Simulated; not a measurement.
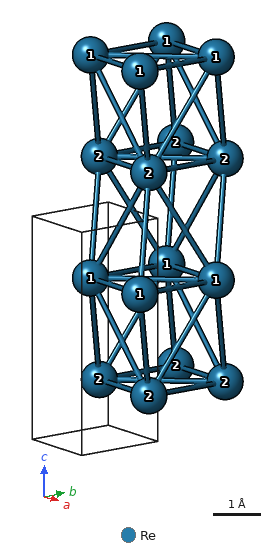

The starting point is a symmetric starting cell of Re (made from another compound by putting Re in place of Ta). A ball-and-stick model of the cell of the calculation, repeated 2 × 2 × 2 with one cell outlined, seen slightly off an axis.

All numbers below come from DFT PBE, scalar-relativistic, plane waves, PAW. Settings: plane-wave cutoff 420 eV; k-point mesh 18 × 18 × 10; occupations gaussian; smearing width 0.1 eV; no spin polarisation.

Now this is done to it. The cell is strained by −1.8 % along c and −0.3 % across it (volume −2.5 %), the atoms keeping their fractional coordinates. No relaxation follows. The starting cell wasn't computed here and needn't be at equilibrium, so the pressure needn't be due to the change alone.

### What does the calculation give for the changed structure?

The pressure is 3.8 GPa (not all of it need come from the change, since the unchanged cell can be under pressure at this level too). The principal stresses (compression positive) are −22.4 GPa along c and 16.9 GPa across it. All forces vanish by symmetry. Near-neighbour distances before and after: Re–Re 2.872 → 2.832 Å, Re–Re 2.706 → 2.697 Å. The space group stays P6_3/mmc (No. 194).

The changed structure in the same view:

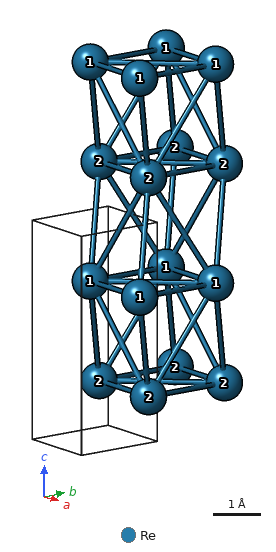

The PBE single point behind this (2 atoms in its input) took 5.6 s of wall time on one thread (processor not recorded). The program was a development build.
